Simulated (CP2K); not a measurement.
System: fluorite-type PbF₂, space group Fm-3m (No. 225), 3 atoms in the primitive cell. The cell is scaled uniformly. Method: LDA, GTH_POTENTIALS Pb GTH-PADE-q4, F GTH-PADE-q7; TZVP-MOLOPT-PBE-GTH basis, no spin polarisation, no spin-orbit coupling, 8×8×8 k mesh, Fermi-Dirac smearing of 0.05 eV (CP2K 2026.2).

At 17.35 Å³/atom the direct gaps are 4.36 eV (X), 4.88 eV (L), 5.14 eV (K) and 8.50 eV (Γ).

### How does each gap move from 16.31 Å³/atom to 18.39 Å³/atom?

X stays within 0.02 eV, L falls by 0.08 eV, K falls by 0.12 eV and Γ falls by 0.86 eV. Straight lines against ln V have slopes of −0.1 eV at X, −0.6 eV at L, −1.0 eV at K and −7.1 eV at Γ.

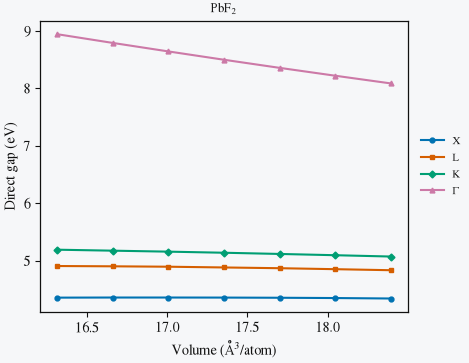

Direct gap at each named k point.

| volume | X (eV) | L (eV) | K (eV) | Γ (eV) |
| --- | --- | --- | --- | --- |
| 16.31 Å³/atom | 4.36 | 4.91 | 5.19 | 8.94 |
| 16.66 Å³/atom | 4.36 | 4.90 | 5.17 | 8.79 |
| 17.01 Å³/atom | 4.36 | 4.90 | 5.16 | 8.64 |
| 17.35 Å³/atom | 4.36 | 4.88 | 5.14 | 8.50 |
| 17.70 Å³/atom | 4.35 | 4.87 | 5.12 | 8.35 |
| 18.05 Å³/atom | 4.35 | 4.85 | 5.10 | 8.22 |
| 18.39 Å³/atom | 4.34 | 4.83 | 5.07 | 8.08 |

The basis of atomic orbitals isn't converged, which shifts gaps and empty levels. Spin-orbit coupling is left out, which matters for Pb.

Timing: 7 timed runs behind this (LDA single point; inputs of 3 atoms) took 12 to 16 s of wall time each (median 13 s), on one thread of Arm Neoverse V2. Launch command: `OMP_NUM_THREADS=1 cp2k.psmp -i pbf2_eos.inp -o pbf2_eos.out`. The hosts were shared, so the times are rough.
